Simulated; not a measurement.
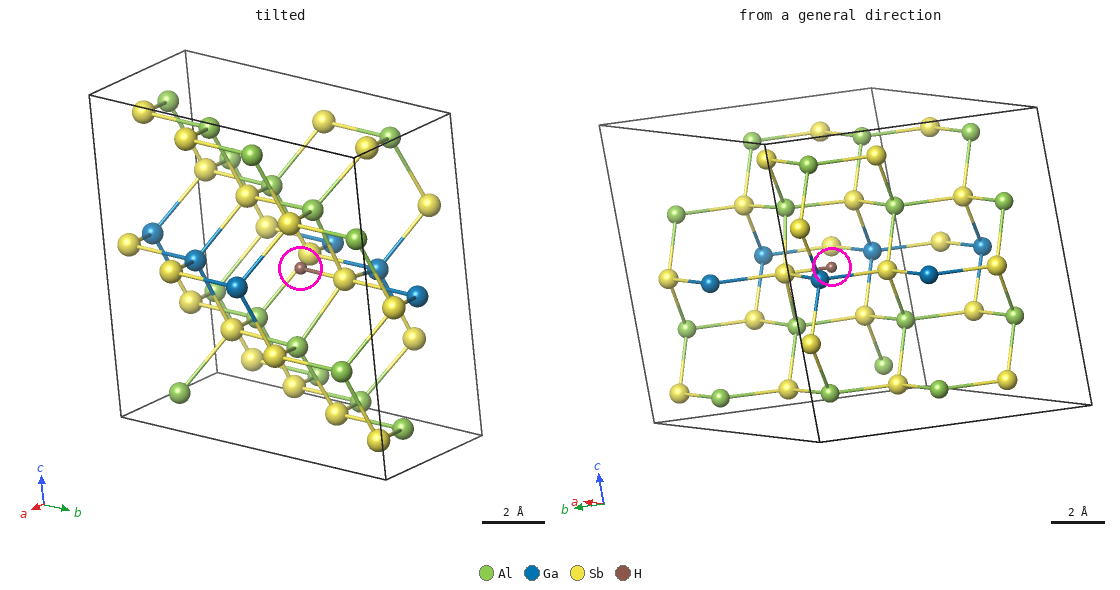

A ball-and-stick rendering, viewed slightly off an axis and from a general direction. The wireframe shows the supercell. The host is Al4GaSb5, in a cell of 40 sites, and the cell is neutral. A ring marks the defect's site.

### Spot the defect.

An interstitial hydrogen atom. It is bonded to one Sb at about 1.8 Å.

The numbers come from DFT PBE, scalar-relativistic, plane waves, PAW, using wavefunction cutoff 420 eV, k-points on a 2×2×2 grid, Gaussian smearing of 0.01 eV, collinear spins.

### Does the defect carry a magnetic moment?

Yes, a net moment of 1.0 μB per cell in this solution.

The atoms were relaxed in the host's cell with DFT PBE, scalar-relativistic, plane waves, PAW.

Timing: the PBE relaxation behind this (41 atoms in its input) took 24 min on 4 threads of Intel Xeon Platinum 8375C (Ice Lake), with a peak memory of 5.7 GiB. The machine was shared with other jobs. The program was a development build.
